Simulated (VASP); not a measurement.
## Geometry relaxation, with input and output: LaSe (part 2 of 2)

The same run, continued: LaSe (Fm-3m, 2 atoms in the cell); Kohn-Sham DFT of a periodic cell, PBE with D3(BJ), VASP PAW PBE potentials, recommended, no spin polarisation (VASP 6.6.1); cutoff 600 eV, 10×10×10 k-mesh, methfessel-paxton of 0.1 eV. The structure derives from an entry of the Crystallography Open Database.

Geometry of the input (Å; fractional positions):
```
0.0000  3.0300  3.0300
3.0300  0.0000  3.0300
3.0300  3.0300  0.0000
La 0.0000  0.0000  0.0000
Se 0.5000  0.5000  0.5000
```

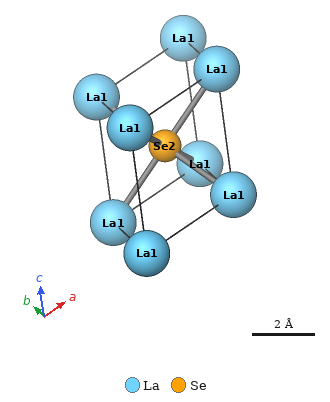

Fig. 1: The geometry at step 1 of the log (ball-and-stick view of the cell of the calculation, seen slightly off an axis; atoms are numbered from 1 in the order of the input).

Parts of OUTCAR, continued
```
   k-points           NKPTS =     47   k-points in BZ     NKDIM =     47   number of bands    NBANDS=     12
   number of dos      NEDOS =    301   number of ions     NIONS =      2
   total plane-waves  NPLWV =  46656
   dimension x,y,z NGX =    36 NGY =   36 NGZ =   36
   dimension x,y,z NGXF=    72 NGYF=   72 NGZF=   72
   ions per type =               1   1
   NGX,Y,Z   is equivalent  to a cutoff of  13.97, 13.97, 13.97 a.u.
   NGXF,Y,Z  is equivalent  to a cutoff of  27.93, 27.93, 27.93 a.u.
 SYSTEM =  LaSe
   PREC   = accura    normal or accurate (medium, high low for compatibility)
   ISTART =      0    job   : 0-new  1-cont  2-samecut
   ICHARG =      2    charge: 1-file 2-atom 10-const
   ISPIN  =      1    spin polarized calculation?
   LNONCOLLINEAR =      F non collinear calculations
   LSORBIT =      F    spin-orbit coupling
   LASPH  =      T    aspherical Exc in radial PAW
   ENCUT  =  600.0 eV  44.10 Ry    6.64 a.u.   8.56  8.56  8.56*2*pi/ulx,y,z
   NELM   =     80;   NELMIN=  2; NELMDL= -5     # of ELM steps
   EDIFF  = 0.1E-05   stopping-criterion for ELM
   LREAL  =      F    real-space projection
   EDIFFG = -.1E-01   stopping-criterion for IOM
   NSW    =     90    number of steps for IOM
   IBRION =      2    ionic relax: 0-MD 1-quasi-New 2-CG
   NFREE  =      1    steps in history (QN), initial steepest desc. (CG)
   ISIF   =      3    stress and relaxation
   ISYM   =      2    0-nonsym 1-usesym 2-fastsym
   POTIM  = 0.5000    time-step for ionic-motion
   TEBEG  =    0.0;   TEEND  =   0.0 temperature during run
   PSTRESS=    0.0 pullay stress
   NELECT =      17.0000    total number of electrons
   NUPDOWN=      -1.0000    fix difference up-down
   EMIN   =  10.00;   EMAX   =-10.00  energy-range for DOS
   EFERMI =   0.00;   METHOD = LEGACY
   ISMEAR =     1;   SIGMA  =   0.10  broadening in eV -4-tet -1-fermi 0-gaus
   EFERMI_NEDOS =   21; number of points for ismear=-14 and -15
   IALGO  =     38    algorithm
   IMIX   =      4    mixing-type and parameters
     AMIX     =   0.40;   BMIX     =  1.00
     AMIX_MAG =   1.60;   BMIX_MAG =  1.00
  volume/ion in A,a.u.               =      27.82       187.73
  Fermi-wavevector in a.u.,A,eV,Ry     =   1.102652  2.083710 16.542530  1.215842
  Thomas-Fermi vector in A             =   2.239098
   LORBIT       =      0    0 simple, 1 ext, 2 COOP (PROOUT), +10 PAW based schemes
   GGA     = PE    functional components
   LHFCALC =     F    Hartree Fock is set to
   AEXX    =    0.0000 exact exchange contribution
   IVDW    =    12    specifies the selected vdW correction
   LEPSILON=     F    determine dielectric tensor
   LRPA    =     F    only Hartree local field effects (RPA)
 conjugate gradient relaxation of ions
 non-spin polarized calculation
 Methfessel and Paxton  Order N= 1 SIGMA  =   0.10
  energy-cutoff  :      600.00
  volume of cell :       55.64
 maximum number of plane-waves:      1875
 NGX is ok and might be reduce to    36
   NGX = 17   NGY = 17   NGZ = 17

--------------------------------------- Ionic step        1  -------------------------------------------

 number of electron      16.9999999 magnetization

 Free energy of the ion-electron system (eV)
  ---------------------------------------------------
  ext. energy  EPLUGINS =         0.00000000
  ---------------------------------------------------
  free energy    TOTEN  =       -12.37348811 eV

  energy without entropy =      -12.37482444  energy(sigma->0) =      -12.37393355

------------------------ aborting loop because EDIFF is reached ----------------------------------------

 Edisp (eV)   -0.84844

 E8    (eV) :    -0.4224

  FORCE on cell =-STRESS in cart. coord.  units (eV):
  Direction    XX          YY          ZZ          XY          YZ          ZX
  --------------------------------------------------------------------------------------
  -------------------------------------------------------------------------------------
  Total      -0.34908    -0.34908    -0.34908    -0.00000    -0.00000     0.00000
  in kB     -10.05261   -10.05261   -10.05261    -0.00000    -0.00000     0.00000
  external pressure =      -10.05 kB  Pullay stress =        0.00 kB

 VOLUME and BASIS-vectors are now :
 -----------------------------------------------------------------------------
  energy-cutoff  :      600.00
  volume of cell :       55.64
      direct lattice vectors                 reciprocal lattice vectors
     0.000000000  3.030000000  3.030000000    -0.165016502  0.165016502  0.165016502
     3.030000000  0.000000000  3.030000000     0.165016502 -0.165016502  0.165016502
     3.030000000  3.030000000  0.000000000     0.165016502  0.165016502 -0.165016502

 POSITION                                       TOTAL-FORCE (eV/Angst)
 -----------------------------------------------------------------------------------
      0.00000      0.00000      0.00000         0.000000     -0.000000     -0.000000
      3.03000      3.03000      3.03000        -0.000000      0.000000      0.000000
 -----------------------------------------------------------------------------------
    total drift:                                0.000000      0.000000      0.000000

  FREE ENERGIE OF THE ION-ELECTRON SYSTEM (eV)
  ---------------------------------------------------
  free  energy   TOTEN  =       -13.2219282257 eV

  energy  without entropy=      -13.2232645587  energy(sigma->0) =      -13.22237367

--------------------------------------- Ionic step        2  -------------------------------------------

 number of electron      17.0000001 magnetization

------------------------ aborting loop because EDIFF is reached ----------------------------------------

 Edisp (eV)   -0.87141

 E8    (eV) :    -0.4339

  FORCE on cell =-STRESS in cart. coord.  units (eV):
  Direction    XX          YY          ZZ          XY          YZ          ZX
  --------------------------------------------------------------------------------------
  -------------------------------------------------------------------------------------
  Total       0.29481     0.29481     0.29481     0.00000    -0.00000     0.00000
  in kB       8.70801     8.70801     8.70801     0.00000    -0.00000     0.00000
  external pressure =        8.71 kB  Pullay stress =        0.00 kB

 VOLUME and BASIS-vectors are now :
 -----------------------------------------------------------------------------
  energy-cutoff  :      600.00
  volume of cell :       54.24
      direct lattice vectors                 reciprocal lattice vectors
    -0.000000000  3.004486510  3.004486510    -0.166417788  0.166417788  0.166417788
     3.004486510 -0.000000000  3.004486510     0.166417788 -0.166417788  0.166417788
     3.004486510  3.004486510  0.000000000     0.166417788  0.166417788 -0.166417788

 POSITION                                       TOTAL-FORCE (eV/Angst)
 -----------------------------------------------------------------------------------
      3.00449      6.00897      3.00449         0.000000      0.000000     -0.000000
      3.00449      3.00449      3.00449         0.000000     -0.000000      0.000000
 -----------------------------------------------------------------------------------
    total drift:                                0.000000      0.000000      0.000000

  FREE ENERGIE OF THE ION-ELECTRON SYSTEM (eV)
  ---------------------------------------------------
  free  energy   TOTEN  =       -13.2226680809 eV

  energy  without entropy=      -13.2239743081  energy(sigma->0) =      -13.22310349

--------------------------------------- Ionic step        3  -------------------------------------------

 number of electron      17.0000000 magnetization

 Free energy of the ion-electron system (eV)
  ---------------------------------------------------
  ext. energy  EPLUGINS =         0.00000000
  ---------------------------------------------------
  free energy    TOTEN  =       -12.36347991 eV

  energy without entropy =      -12.36480196  energy(sigma->0) =      -12.36392060

 E-fermi :   8.1985     XC(G=0):  -9.9348     alpha+bet :-14.2649

 val. band max:        8.1818754666   @ k =  -0.1000   0.1000   0.0000
 cond. band min:       8.2499657151   @ k =   0.1000   0.0000   0.0000
 fundamental gap:      0.0680902485
 Fermi energy:         8.1985152910

 k-point     1 :       0.0000    0.0000    0.0000
  band No.  band energies     occupation
      1     -25.0679      2.00000
      2      -8.6545      2.00000
      3      -8.6545      2.00000
      4      -8.6545      2.00000
      5      -6.0061      2.00000
      6       5.2144      2.00000
      7       5.2144      2.00000
      8       5.2144      2.00000
      9       8.2785      0.02001
     10       8.2785      0.02001
     11       8.2785      0.02001
     12       9.1883     -0.00000

 k-point     2 :       0.1000    0.0000    0.0000
  band No.  band energies     occupation
      1     -25.0628      2.00000
      2      -8.7888      2.00000
      3      -8.6581      2.00000
      4      -8.6581      2.00000
      5      -5.8418      2.00000
      6       4.8115      2.00000
      7       4.9889      2.00000
      8       4.9889      2.00000
      9       8.2500      0.24408
     10       8.4168     -0.00846
     11       8.4168     -0.00846
     12       9.4106     -0.00000

 k-point     3 :       0.2000    0.0000    0.0000
  band No.  band energies     occupation
      1     -25.0493      2.00000
      2      -9.0870      2.00000
      3      -8.6674      2.00000
      4      -8.6674      2.00000
      5      -5.4619      2.00000
      6       4.0007      2.00000
      7       4.5165      2.00000
      8       4.5165      2.00000
      9       8.2852     -0.01045
     10       8.7753     -0.00000
     11       8.7753     -0.00000
     12       9.7006     -0.00000

 k-point     4 :       0.3000    0.0000    0.0000
  band No.  band energies     occupation
      1     -25.0325      2.00000
      2      -9.3900      2.00000
      3      -8.6789      2.00000
      4      -8.6789      2.00000
      5      -5.0496      2.00000
      6       3.2254      2.00000
      7       4.0644      2.00000
      8       4.0644      2.00000
      9       8.5325     -0.00002
     10       9.2080     -0.00000
     11       9.2080     -0.00000
     12       9.8133     -0.00000

 k-point     5 :       0.4000    0.0000    0.0000
  band No.  band energies     occupation
      1     -25.0189      2.00000
      2      -9.6021      2.00000
      3      -8.6880      2.00000
      4      -8.6880      2.00000
      5      -4.7406      2.00000
      6       2.6891      2.00000
      7       3.7604      2.00000
      8       3.7604      2.00000
      9       8.9357     -0.00000
     10       9.4853     -0.00000
     11       9.4853     -0.00000
     12       9.8538     -0.00000

 [... the levels of 18 k-points are left out ...]

 k-point    24 :       0.4000    0.3000    0.0000
  band No.  band energies     occupation
      1     -25.0108      2.00000
      2      -9.2415      2.00000
      3      -8.8388      2.00000
      4      -8.8152      2.00000
      5      -5.4887      2.00000
      6       3.6598      2.00000
      7       4.7107      2.00000
      8       4.8202      2.00000
      9       6.8948      2.00000
     10       9.6562     -0.00000
     11       9.6579     -0.00000
     12       9.7382     -0.00000

 [... further k-points ...]

------------------------ aborting loop because EDIFF is reached ----------------------------------------

 Edisp (eV)   -0.86090

 E8    (eV) :    -0.4286

  FORCE on cell =-STRESS in cart. coord.  units (eV):
  Direction    XX          YY          ZZ          XY          YZ          ZX
  --------------------------------------------------------------------------------------
  -------------------------------------------------------------------------------------
  Total       0.00116     0.00116     0.00116     0.00000    -0.00000     0.00000
  in kB       0.03400     0.03400     0.03400     0.00000    -0.00000     0.00000
  external pressure =        0.03 kB  Pullay stress =        0.00 kB

 VOLUME and BASIS-vectors are now :
 -----------------------------------------------------------------------------
  energy-cutoff  :      600.00
  volume of cell :       54.87
      direct lattice vectors                 reciprocal lattice vectors
    -0.000000000  3.016041168  3.016041168    -0.165780230  0.165780230  0.165780230
     3.016041168 -0.000000000  3.016041168     0.165780230 -0.165780230  0.165780230
     3.016041168  3.016041168  0.000000000     0.165780230  0.165780230 -0.165780230

 POSITION                                       TOTAL-FORCE (eV/Angst)
 -----------------------------------------------------------------------------------
      0.00000     -0.00000      0.00000         0.000000      0.000000      0.000000
      3.01604      3.01604      3.01604        -0.000000     -0.000000     -0.000000
 -----------------------------------------------------------------------------------
    total drift:                                0.000000      0.000000      0.000000

  FREE ENERGIE OF THE ION-ELECTRON SYSTEM (eV)
  ---------------------------------------------------
  free  energy   TOTEN  =       -13.2243841292 eV

  energy  without entropy=      -13.2257061744  energy(sigma->0) =      -13.22482481

 reached required accuracy - stopping structural energy minimisation
```

CONTCAR
```
LaSe
   1.00000000000000
    -0.0000000000000000    3.0160411682137194    3.0160411682137194
     3.0160411682137194   -0.0000000000000000    3.0160411682137194
     3.0160411682137194    3.0160411682137194    0.0000000000000000
  La              Se
     1     1
Direct
     0.0000000000000000    0.0000000000000000    0.0000000000000000
     0.5000000000000000    0.5000000000000000    0.5000000000000000

  0.00000000E+00  0.00000000E+00  0.00000000E+00
  0.00000000E+00  0.00000000E+00  0.00000000E+00
```

Trajectory as extended XYZ (Å, eV, eV/Å), 3 frames, from step=0 to step=2
```
2
Lattice="0.0000 3.0300 3.0300 3.0300 0.0000 3.0300 3.0300 3.0300 0.0000" Properties=species:S:1:pos:R:3:forces:R:3 step=0 energy=-13.22193
La    0.0000    0.0000    0.0000    0.0000   0.0000   0.0000
Se    3.0300    3.0300    3.0300    0.0000   0.0000   0.0000
2
Lattice="-0.0000 3.0045 3.0045 3.0045 -0.0000 3.0045 3.0045 3.0045 0.0000" Properties=species:S:1:pos:R:3:forces:R:3 step=1 energy=-13.22267
La    3.0045    6.0090    3.0045    0.0000   0.0000   0.0000
Se    3.0045    3.0045    3.0045    0.0000   0.0000   0.0000
2
Lattice="-0.0000 3.0160 3.0160 3.0160 -0.0000 3.0160 3.0160 3.0160 0.0000" Properties=species:S:1:pos:R:3:forces:R:3 step=2 energy=-13.22438
La    0.0000    0.0000    0.0000    0.0000   0.0000   0.0000
Se    3.0160    3.0160    3.0160    0.0000   0.0000   0.0000
```

The PBE+D3(BJ) cell relaxation behind this (2 atoms in its input) took 81 s of wall time on one MPI rank of Intel Xeon Platinum 8488C (Sapphire Rapids). Launch command: `mpirun -np 1 vasp_std > vasp.out`. The host was shared with other jobs.
